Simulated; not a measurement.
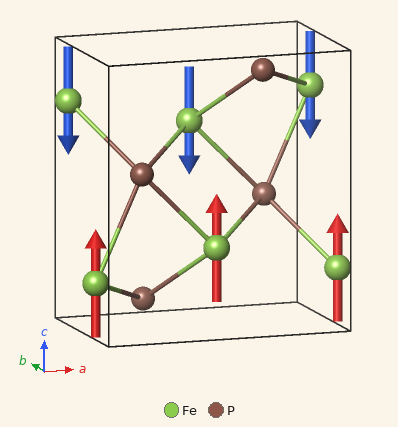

The crystal in a ball-and-stick representation, seen slightly off an axis. The parallelepiped is the simulation cell. Arrows are the site magnetic moments above 0.25 μB (those induced on non-metal atoms are left out); longer means larger, and red and blue are up and down (without spin-orbit coupling the axis itself is arbitrary).

This is the lowest state found for FeP. The numbers come from an electronic-structure code, DFT, PAW plane waves, PBE, using a basis cut at 420 eV, a 4×6×3 k-point grid, Fermi-Dirac smearing of 0.1 eV, collinear spins.

What is the magnetic arrangement?

Answer. Antiferromagnetic (within this cell). Site moments: 2 Fe +0.5 μB and 2 Fe −0.5 μB. The net spin moment of the whole cell is 0.0 μB.

The structure is a structure as deposited in the Crystallography Open Database, scaled to 100.3 % of the listed volume; no relaxation was done. An electronic-structure calculation with the program was run on it.

At this level of theory the cell isn't at rest (stretched, at -7 GPa), so its distances can differ from those at equilibrium, the more so the softer the solid, and its magnetic state may change on relaxation.

Timing: the run behind this (8 atoms in its input) took 5 min of wall time on one thread (processor not recorded). The program was a development build.
